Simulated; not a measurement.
```
CELL_PARAMETERS angstrom
3.62911 0.00000 0.00000
-1.81455 3.14290 0.00000
0.00000 0.00000 35.24885
ATOMIC_POSITIONS crystal
S 0.33333 0.66667 0.43421
Ga 0.66667 0.33333 0.46494
Ga 0.66667 0.33333 0.53506
S 0.33333 0.66667 0.56579
```

Level of theory: DFT PBE, scalar-relativistic, plane waves, PAW.

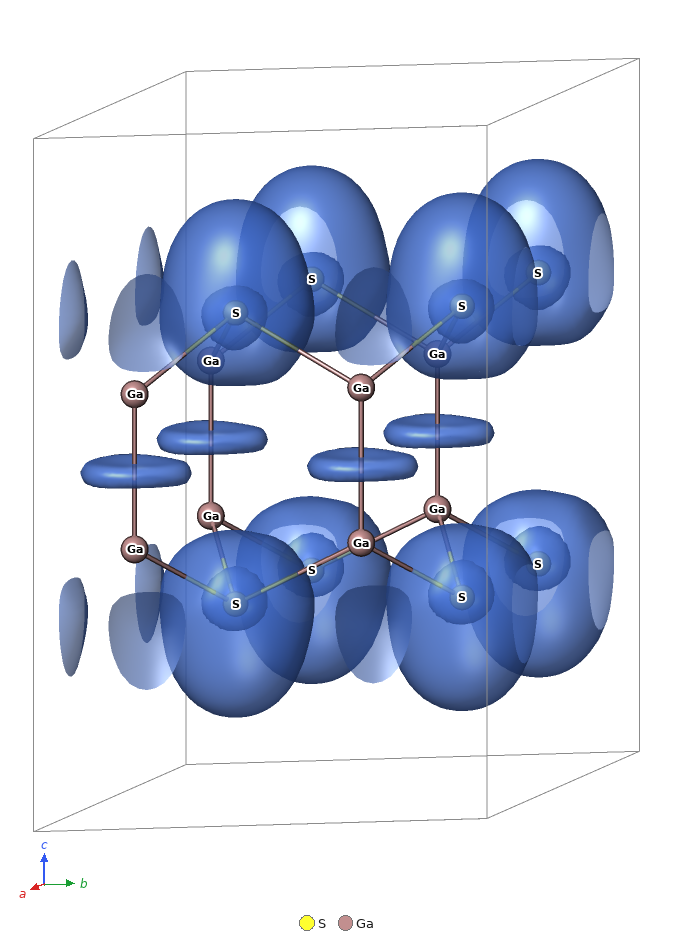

GaS (slab). Isosurface of the ELF at 0.65 (blue), seen slightly off an axis. Only the valence region is drawn (cores and ρ < 0.01 e/Å³ removed). Sticks mark near contacts.

Q: Where are the electrons localised?

A: The surface consists of one region between bonded Ga–Ga atoms (shared pairs) and two regions on S in which the atom's valence shell and bonds are merged, counted in one cell of 4 atoms. Counts are for one cell; the picture repeats the cell along the surface.

Values along the shortest contacts:
Ga–S (2.36 Å): the ELF peaks at about 0.90 in the valence shell of S, 0.8 Å from its nucleus, and is about 0.65 at the midpoint. Ga–Ga (2.47 Å): the ELF peaks at about 0.75 between the atoms.

Q: Does the calculation give a band gap?

A: It is gapped, with a Kohn–Sham gap of 2.4 eV on the k-point mesh, an upper bound to the gap of this method.

Timing: the PBE cell relaxation behind this (4 atoms in its input) took 58 s (wall time) on one thread of Intel Xeon Platinum 8488C (Sapphire Rapids), with a peak memory of 0.54 GiB. Command: `dft run input.yaml --threads 1 --pin off --max-ram 2560MiB --backend cpu --events-out ev --progress --plain --runs-dir out`. The host was shared, and the program was a development build.
